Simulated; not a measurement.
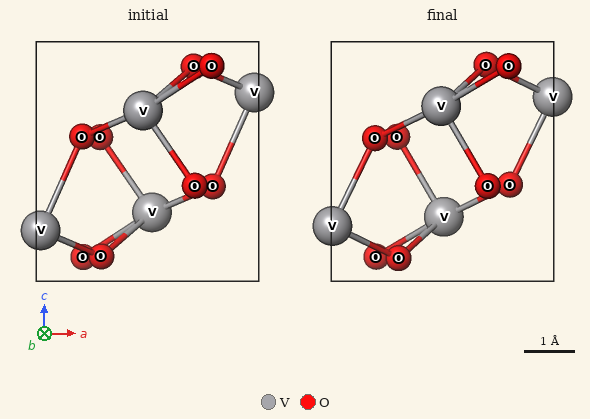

The structure of crystalline VO₂ (set up in P2_1/c) before (left) and after (right) a relaxation, at one scale.

The picture is a ball-and-stick view of the reduced cell, seen along the b axis. Lengths and directions refer to the drawn axes.

The calculation used DFT, PBE, plane-wave PAW, default files, scalar-relativistic, frozen cores. Settings: plane-wave cutoff 420 eV; k-point mesh 4 × 4 × 4; occupations fermi dirac; smearing width 0.02 eV; collinear spin; potentials kind: paw, frozen_core: stored; atoms relaxed in a fixed cell; force threshold 0.02 eV/Å; at most 60 steps.

Q: What changed between the two?

A: The energy falls by 26.5 meV per atom in 5 accepted moves (6 points after the start). The largest force component goes from 0.97 to 0.0069 eV/Å. The line search rejected the trial step at point 3 of the run, counted from 0. The largest moves, 0.11 Å, are those of V atoms. Largest moves by element: V 0.11 Å, O 0.06 Å. The cell doesn't change. Among the contacts that change: V–V 3.172 → 3.007 Å, V–V 2.612 → 2.754 Å, O–V 1.763 → 1.873 Å, O–V 2.086 → 1.982 Å. Bond angles that change, for instance: V–O–V 124.0° → 129.1°, V–O–V 139.5° → 134.6°, V–O–V 88.6° → 93.0°. The space group stays P2_1/c (No. 14).

Run time: the run behind this (12 atoms in its input) took 3.6 min of wall time on one thread of Intel Xeon Platinum 8259CL (Skylake/Cascade Lake), with a peak memory of 0.75 GiB. Launch command: `dft run input.yaml --threads 1 --pin off --max-ram 3072MiB --backend cpu --events-out ev --progress --plain --runs-dir out`. The host was shared, and the program was a development build.
